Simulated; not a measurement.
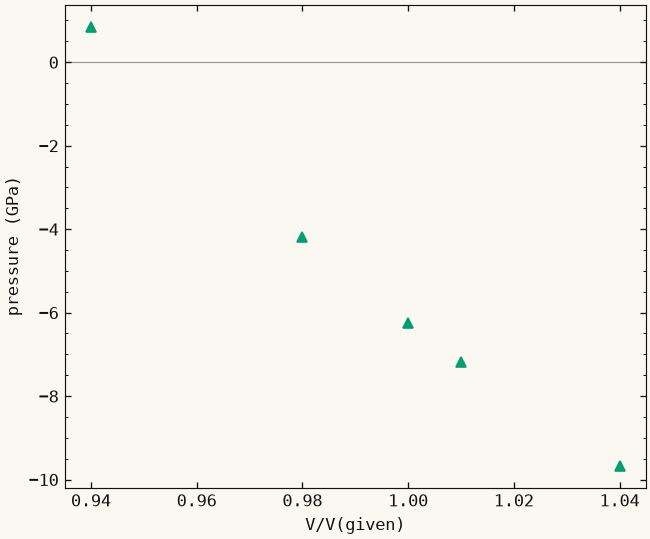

The figure shows the pressure against V/V(given) for LaPd₃, space group Pm-3m (No. 221).

Starting cell:
```
CELL_PARAMETERS angstrom
4.22800 0.00000 0.00000
0.00000 4.22800 0.00000
0.00000 0.00000 4.22800
ATOMIC_POSITIONS crystal
La 0.00000 0.00000 0.00000
Pd 0.00000 0.50000 0.50000
Pd 0.50000 0.00000 0.50000
Pd 0.50000 0.50000 0.00000
```

How it was computed, with an electronic-structure code: periodic Kohn-Sham DFT of a crystal at fixed atoms, scaled to the stated factor times the given cell; pressure positive in compression. Level: PBEsol.

- method: frozen-core PAW
- relativity: scalar
- k mesh: 9×9×9
- occupations: Fermi–Dirac
- smearing width: 0.03 eV
- wave cutoff: 420 eV
- PAW set: soft_2

V(given) is 18.89 Å³/atom.

From this curve and the settings, what does the calculation give for the largest field gradient Vzz at the same points?

The largest field gradient Vzz rises from −11.787 1e21 V/m² at V/V(given) 0.94 to −9.713 1e21 V/m² at 1.04.

```tsv
V/V(given)	largest field gradient Vzz (1e21 V/m²)
0.94	-11.787
0.98	-11.017
1.00	-10.597
1.01	-10.372
1.04	-9.713
```

Keep in mind: PAW files made with PBE; field gradient without spin-orbit coupling on heavy atoms; no gap: field gradients move with the k mesh; no spin-orbit coupling on heavy atoms.

Timing: 5 timed runs behind this (inputs of 4 atoms) took 3.8 to 15 s of wall time each (median 3.9 s), on one thread of Intel Xeon 6975P-C (Granite Rapids). Launch command: `dft run input.yaml --threads 1 --pin off --max-ram 4096MiB --backend cpu --events-out ev --progress --plain --runs-dir out`. The hosts were shared with other jobs. The program was a development build.
